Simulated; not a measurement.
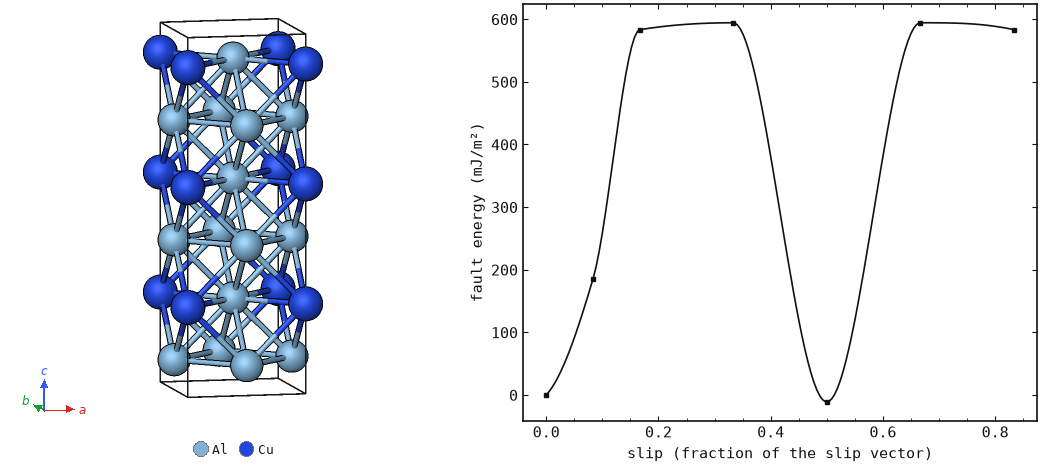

The plot gives the computed fault energy against slip for Al₃Cu, space group Pm-3m (No. 221). The cell is drawn beside the plot.

Structure:
```xyz
12
Lattice="0.0000 -3.8924 0.0000 0.0000 0.0000 -3.8924 11.6771 0.0000 0.0000" Properties=species:S:1:pos:R:3 pbc="T T T"
Al    2.9191   -1.9462   -1.9462
Al    6.8114   -1.9462   -1.9462
Al   10.7038   -1.9462   -1.9462
Al    0.9729   -3.8924   -1.9462
Al    4.8652   -3.8924   -1.9462
Al    8.7576   -3.8924   -1.9462
Al    0.9729   -1.9462   -3.8924
Al    4.8652   -1.9462   -3.8924
Al    8.7576   -1.9462   -3.8924
Cu   10.7038    0.0000    0.0000
Cu    2.9191    0.0000    0.0000
Cu    6.8114    0.0000    0.0000
```

How it was computed, with an electronic-structure code: rigid slide of a crystal across a plane by tilting cell vector c, one fault a cell, unrelaxed, by plane-wave density functional theory with PAW datasets, free energies less that of the undisturbed cell; scalar-relativistic. Level: PBEsol, no spin polarisation.

wave cutoff 420 eV; k mesh 12×12×4; occupations Gaussian; smearing width 0.15 eV; k shift (0, 0, 0) (mesh steps); start relaxed; height of the cut 0 (fraction of cell vector c); slip vector (1, -1) (multiples of cell vectors a and b).

The points at slip 0.6667 and 0.8333 follow from computed ones by symmetry.

From this curve and the settings, what does the calculation give for the shear traction at the same points?

The shear traction goes from 0.00 GPa at slip 0.0000 to −8.52 GPa at 0.8333, not monotonically, with a low of −8.57 GPa at 0.3333 and a high of 8.57 GPa at 0.6667.

```json
{"slip (fraction of the slip vector)": "0.0000", "shear traction (GPa)": "0.00"}
{"slip (fraction of the slip vector)": "0.0833", "shear traction (GPa)": "7.34"}
{"slip (fraction of the slip vector)": "0.1667", "shear traction (GPa)": "8.52"}
{"slip (fraction of the slip vector)": "0.3333", "shear traction (GPa)": "-8.57"}
{"slip (fraction of the slip vector)": "0.5000", "shear traction (GPa)": "0.07"}
{"slip (fraction of the slip vector)": "0.6667", "shear traction (GPa)": "8.57"}
{"slip (fraction of the slip vector)": "0.8333", "shear traction (GPa)": "-8.52"}
```

Run times: 5 of the runs behind this (PBEsol single point; inputs of 12 atoms) needed 34 to 77 s of wall time each (median 75 s), on 2 threads of Arm Neoverse V2. Launch command: `dft run input.yaml --threads 2 --pin off --max-ram 5120MiB --backend cpu --events-out ev --progress --plain --runs-dir out`. The hosts were shared, so the times are rough. The program was a development build.
